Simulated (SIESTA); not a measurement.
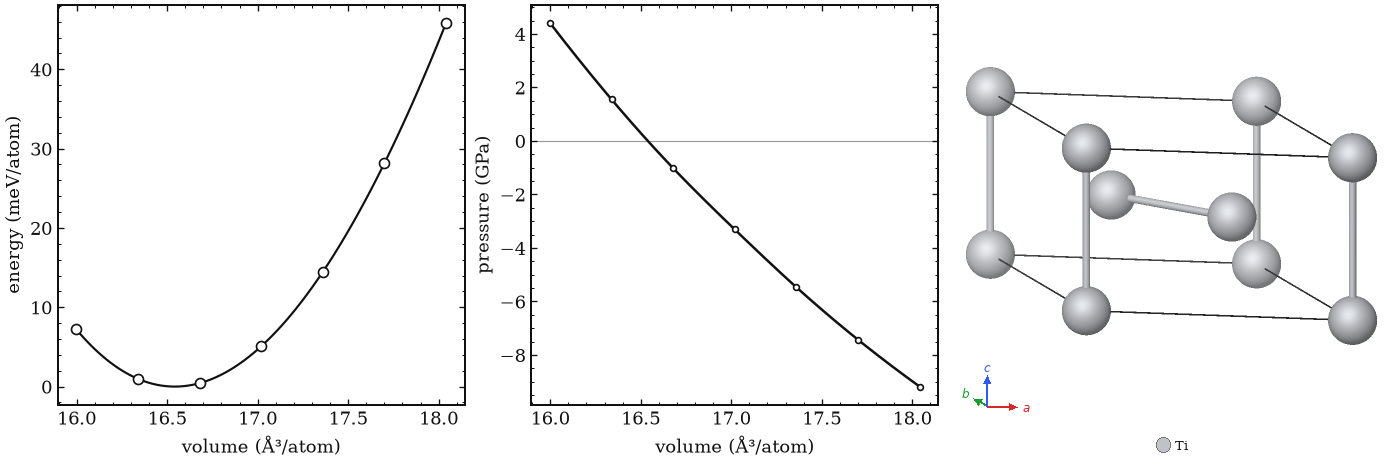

The picture above shows the energy and pressure against volume for Ti, space group P6/mmm (No. 191). The conventional cell is drawn beside the plot.

Cell as given: a = 4.567 Å, b = 4.567 Å, c = 2.826 Å, α = 90.00°, β = 90.00°, γ = 120.00°; 3 atoms.

Method: DFT in numerical atomic orbitals with pseudopotentials, no spin polarisation; energies at scaled volumes of the given cell, shape and fractions fixed, counted from the fit's minimum, third-order Birch-Murnaghan fit (SIESTA 5.4.2). Level: PBEsol.

```tsv
setting	value
k mesh	7×7×9
occupations	Fermi–Dirac
smearing width	0.05 eV
potentials	PseudoDojo 0.4 standard, converted to PSML, two zetas on semicore shells
program settings	basis DZP, mesh cutoff 800 Ry
```

The numbers behind the figure:

```csv
volume (Å³/atom),energy (meV/atom),pressure (GPa)
16.00,7.21,4.41
16.34,0.95,1.55
16.68,0.45,-1.02
17.02,5.10,-3.31
17.36,14.45,-5.47
17.70,28.18,-7.43
18.04,45.85,-9.18
```

Caveats: mulliken charges of long orbitals; the atomic fractions, and in a volume scan the shape, are frozen while scaling, which makes layered, chain and framework solids too stiff.

The PBEsol equation of state behind this (3 atoms in its input) took 21 min of wall time on one thread of Intel Xeon Platinum 8259CL (Skylake/Cascade Lake). The host was shared with other jobs.
